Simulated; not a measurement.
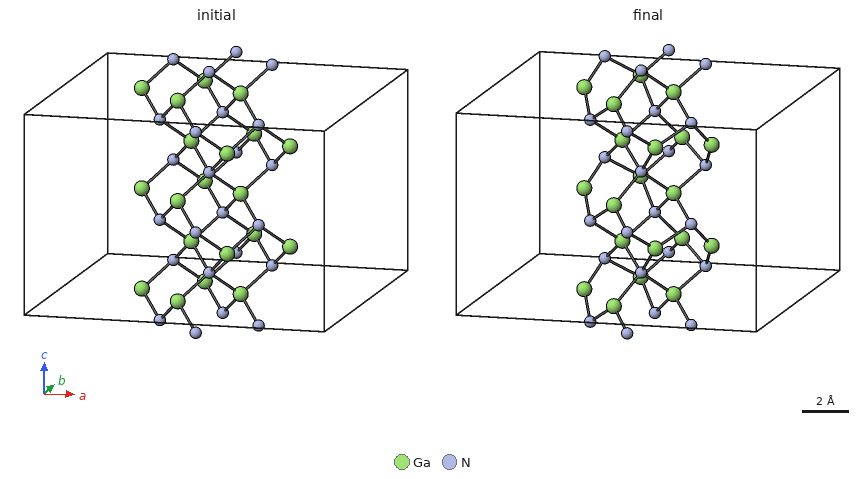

The structure of a wire of composition GaN before (left) and after (right) a relaxation, at one scale.

The picture is a ball-and-stick view of the 2 repeat of the cell, with the vacuum cut short (origin shifted), seen slightly off an axis.

Case: wire along [0 0 1], 16 atoms a period.

These are results of DFT PBE, scalar-relativistic, plane waves, PAW, not measurements.

The input:
```yaml
crystal:
  lattice:
    - [15.8, 0.0, 0.0]
    - [0.0, 16.1, 0.0]
    - [0.0, 0.0, 4.5484769843]
  atoms:
    - { symbol: Ga, position: [0.2840912824, 0.5, 0.0], spin: 0.3 }
    - { symbol: Ga, position: [0.5719695725, 0.5, 0.0], spin: 0.3 }
    - { symbol: "N", position: [0.3560608549, 0.5706285246, 0.25], spin: 0.3 }
    - { symbol: "N", position: [0.6439391451, 0.5706285246, 0.25], spin: 0.3 }
    - { symbol: Ga, position: [0.5719695725, 0.3587429508, 0.5], spin: 0.3 }
    - { symbol: Ga, position: [0.5719695725, 0.6412570492, 0.5], spin: 0.3 }
    - { symbol: "N", position: [0.3560608549, 0.4293714754, 0.75], spin: 0.3 }
    - { symbol: "N", position: [0.6439391451, 0.4293714754, 0.75], spin: 0.3 }
    - { symbol: Ga, position: [0.4280304275, 0.5, 0.5], spin: 0.3 }
    - { symbol: Ga, position: [0.7159087176, 0.5, 0.5], spin: 0.3 }
    - { symbol: "N", position: [0.5, 0.2881144262, 0.75], spin: 0.3 }
    - { symbol: "N", position: [0.5, 0.5706285246, 0.75], spin: 0.3 }
    - { symbol: Ga, position: [0.4280304275, 0.3587429508, 0.0], spin: 0.3 }
    - { symbol: Ga, position: [0.4280304275, 0.6412570492, 0.0], spin: 0.3 }
    - { symbol: "N", position: [0.5, 0.4293714754, 0.25], spin: 0.3 }
    - { symbol: "N", position: [0.5, 0.7118855738, 0.25], spin: 0.3 }
basis:
  ecutwfc: 420
kpoints:
  mp_grid: { grid: [1, 1, 7] }
hamiltonian:
  xc: pbe
scf:
  occupations: { method: gaussian, width: 0.05 }
  lower_state_search: "off"
output:
  forces: true
  stress: true
  eigenvalues: true
  populations: true
  write_density: true
  write_potential: true
  elf: true
  volumetric_format: npy
magnetization:
  spin_polarized: true
relax:
  adjacent_minimum: "off"
  f_tol: 0.02
  max_steps: 45
  cell: { fix: [a, b, alpha, beta, gamma], stress_tol: 0.03 }
```

Launched with:
```bash
dft run input.yaml --threads 4 --pin off --max-ram 11264MiB --backend cpu --events-out ev --progress --plain --runs-dir out
```

Q: Summarise the run.

A: The largest moves relative to the structure's centre, 0.48 Å, are those of Ga1 and Ga10. By element the largest moves are Ga 0.48 Å, N 0.11 Å. Along the periodic axis the drawn cell goes c 9.097 → 9.157 Å (+0.7 %). Some distances before and after: Ga1–N3 1.970 → 1.814 Å, Ga14–N16 1.970 → 1.825 Å, Ga2–N12 1.970 → 2.010 Å, Ga2–N4 1.970 → 1.999 Å. Among the angles between lasting bonds that change: N3–Ga1–N7 109.5° → 140.8°, Ga6–N16–Ga14 109.5° → 93.7°, Ga1–N7–Ga9 109.5° → 98.1°. After 6 accepted moves (7 points after the start) the energy has fallen by 2.245 eV per cell of the calculation. The largest force component goes from 1.9 to 0.0075 eV/Å. At 1 point the geometry stayed and the basis and grid were re-selected for the new cell (energy shift of 3.7 meV per cell of the calculation at most each time). The program noted that the starting moments weren't kept. Cost: 8.9 min on 4 threads of Arm Neoverse V2, with other jobs on the host, peak memory 2.6 GiB.
